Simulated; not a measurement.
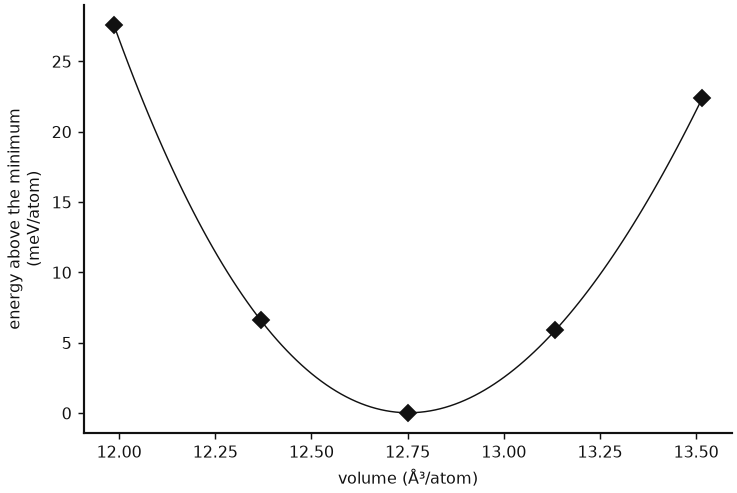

The figure shows the energy above the minimum against volume for In₂O₃, space group R-3c (No. 167).

Structure:
```cif
data_structure
_symmetry_space_group_name_H-M 'P 1'
_symmetry_Int_Tables_number 1
_cell_length_a 5.8024
_cell_length_b 5.8024
_cell_length_c 5.8024
_cell_angle_alpha 56.669
_cell_angle_beta 56.669
_cell_angle_gamma 56.669
_cell_volume 127.51
loop_
_atom_site_label
_atom_site_type_symbol
_atom_site_fract_x
_atom_site_fract_y
_atom_site_fract_z
_atom_site_occupancy
In1 In 0.35707 0.35707 0.35707 1
In2 In 0.14293 0.14293 0.14293 1
In3 In 0.64293 0.64293 0.64293 1
In4 In 0.85707 0.85707 0.85707 1
O1 O 0.54657 0.95343 0.25000 1
O2 O 0.25000 0.54657 0.95343 1
O3 O 0.95343 0.25000 0.54657 1
O4 O 0.45343 0.04657 0.75000 1
O5 O 0.75000 0.45343 0.04657 1
O6 O 0.04657 0.75000 0.45343 1
```

Calculation: third-order Birch-Murnaghan fit to density functional energies at scaled volumes of the given relaxed cell, shape and atoms relaxed at each volume (as far as symmetry leaves them free); energies count from the fitted minimum; plane waves with PAW datasets, Γ-centred k mesh. Level: r2SCAN, no spin polarisation.

| setting | value |
| --- | --- |
| wave cutoff | 500 eV |
| k mesh | 6×6×6 |
| occupations | Gaussian |
| smearing width | 0.02 eV |

From this curve and the settings, what does the calculation give for the pressure and gap on the k mesh at the same points?

The pressure falls from 12.13 GPa at volume 11.986 Å³/atom to −8.92 GPa at 13.516 Å³/atom, and changes sign near 12.75 Å³/atom. The gap on the k mesh stays open and runs from 2.184 eV at volume 11.986 Å³/atom to 1.413 eV at 13.516 Å³/atom.

```tsv
volume (Å³/atom)	pressure (GPa)	gap on the k mesh (eV)
11.986	12.13	2.184
12.369	5.63	1.997
12.751	0.01	1.804
13.134	-4.80	1.606
13.516	-8.92	1.413
```

Wall time of the runs with 10 atoms in the input, where recorded: r2SCAN cell relaxation, 54 s on 2 threads of Intel Xeon Platinum 8488C (Sapphire Rapids); r2SCAN fixed-volume relaxation (4 runs), 57 to 72 s each on 2 threads of Arm Neoverse V2. Launch command: `dft run input.yaml --threads 2 --pin off --max-ram 5120MiB --backend cpu --events-out ev --progress --plain --runs-dir out`. Each time covers all that its run computed. The hosts were shared, so the times are rough. The program was a development build.
